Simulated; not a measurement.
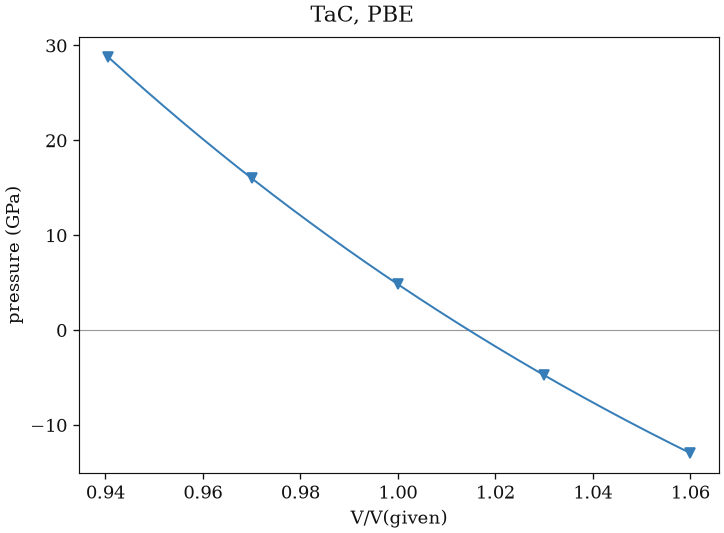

Plotted: pressure against V/V(given) for TaC, space group Fm-3m (No. 225).

Cell as given: a = 3.149 Å, b = 3.149 Å, c = 3.149 Å, α = 60.00°, β = 60.00°, γ = 60.00°; 2 atoms.

Method: periodic Kohn-Sham DFT of a crystal at fixed atoms, scaled to the stated factor times the given cell; pressure positive in compression. Level: PBE.

| setting | value |
| --- | --- |
| method | frozen-core PAW |
| relativity | scalar |
| k mesh | 16×16×16 |
| occupations | Fermi–Dirac |
| smearing width | 0.05 eV |
| wave cutoff | 420 eV |
| PAW set | soft_2 |

V(given) is 11.04 Å³/atom.

The numbers behind the figure:

```json
{"V/V(given)": "0.941", "pressure (GPa)": "28.8"}
{"V/V(given)": "0.970", "pressure (GPa)": "16.0"}
{"V/V(given)": "1.000", "pressure (GPa)": "4.8"}
{"V/V(given)": "1.030", "pressure (GPa)": "-4.8"}
{"V/V(given)": "1.060", "pressure (GPa)": "-13.0"}
```

Limits of the calculation: no spin-orbit coupling on heavy atoms.

Timing: 5 timed runs behind this (inputs of 2 atoms) needed 3.2 to 18 s of wall time each (median 5 s), on one thread (processor not recorded). The program was a development build.
